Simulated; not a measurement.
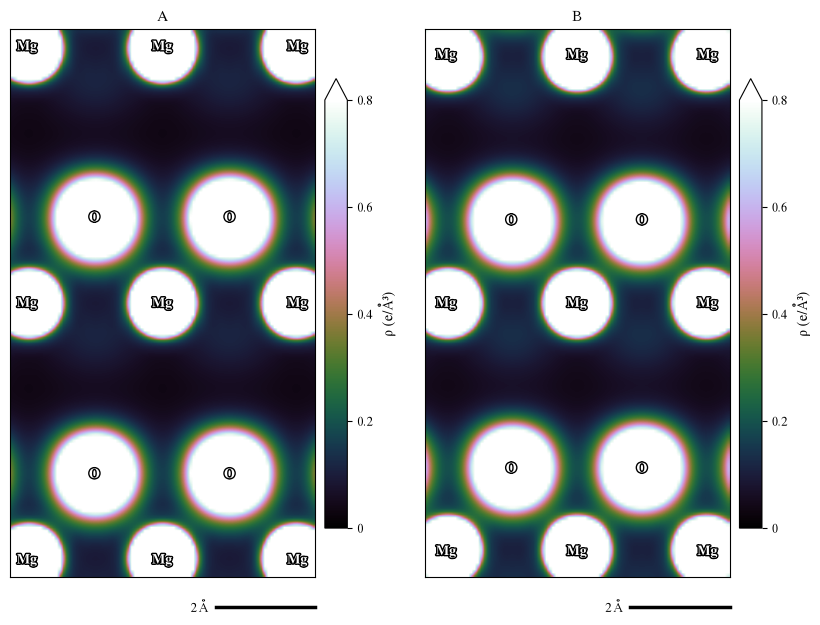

MgO. The valence charge density (pseudo) of two cells that differ in size, on the (110) plane of each (indices in the axes of the calculation cell), at one length scale and on one colour scale; one has 9.4 and the other 10.4 Å³ an atom.

The calculation used Kohn-Sham DFT of a periodic cell, HSE06, built-in PAW.

In a PAW calculation such maps are meaningful between the atoms, not at the nuclei.

Q: Which is the denser cell? Describe the effect of the change.

A: Panel B is the smaller cell, by 10 % in volume. From the larger cell to the smaller, the shortest Mg–O contact goes from 2.19 to 2.12 Å, and the density at its midpoint from 0.29 to 0.34 e/Å³; the pressure goes from −10 to 3.6 GPa; the Kohn–Sham gap goes from 4.3 eV to 5.1 eV.

Of two timed runs behind this (HSE06 single point; inputs of 2 atoms), the shorter took 7.6 s of wall time and the longer 19 s, on one NVIDIA H100 GPU, with 2 threads of AMD EPYC 7R13 (Zen 3). The hosts were shared, and the program was a development build.
